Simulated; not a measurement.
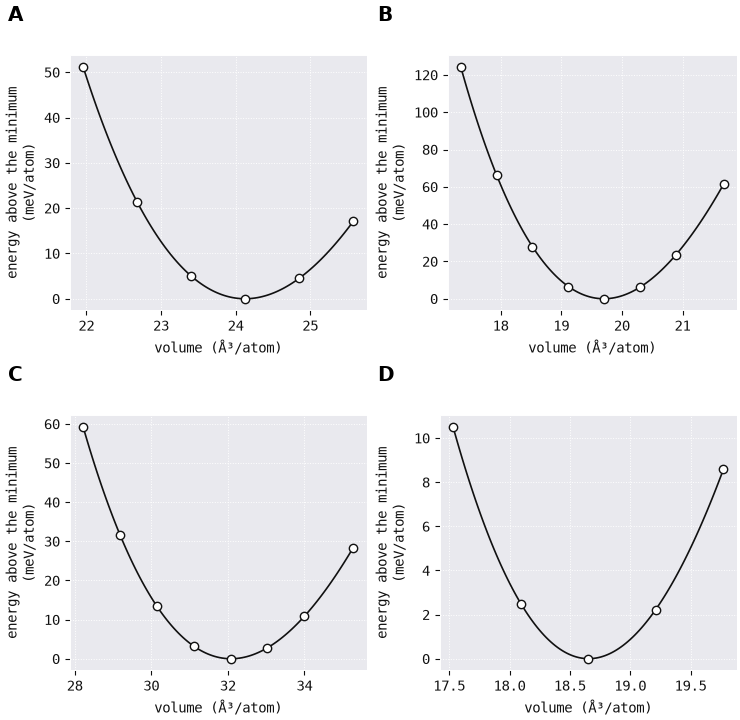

Each panel shows the energy above the minimum against volume for one of these solids: Ca₂Bi, I4/mmm (No. 139); Sr₂CdPt₂, Immm (No. 71); SrC₂, C2/c (No. 15); Zr₂Ga, I4/mcm (No. 140).

How it was computed, with an electronic-structure code: third-order Birch-Murnaghan fit to density functional energies at scaled volumes of the given relaxed cell, shape and atoms relaxed at each volume (as far as symmetry leaves them free); energies count from the fitted minimum; plane waves with PAW datasets, Γ-centred k mesh. Level: PBEsol, no spin polarisation.

**Match the panels to the solids.**

A is Sr₂CdPt₂ (energy above the minimum from 0.0 meV/atom to 51.1 meV/atom, V0 24.13 Å³/atom, B0 70.2 GPa); B is Zr₂Ga (energy above the minimum from 0.0 meV/atom to 124.2 meV/atom, V0 19.7 Å³/atom, B0 116 GPa); C is Ca₂Bi (energy above the minimum from 0.0 meV/atom to 59.2 meV/atom, V0 32.08 Å³/atom, B0 33.3 GPa); D is SrC₂ (energy above the minimum from 0.0 meV/atom to 10.5 meV/atom, V0 18.66 Å³/atom, B0 45.1 GPa).

Time and hardware: 27 of the runs behind this (inputs of 5 to 6 atoms) took 75 s to 5.8 min of wall time each (median 2.2 min), on one thread of various Arm Neoverse and Intel Xeon processors. The hosts were shared, so the times are rough. The program was a development build.
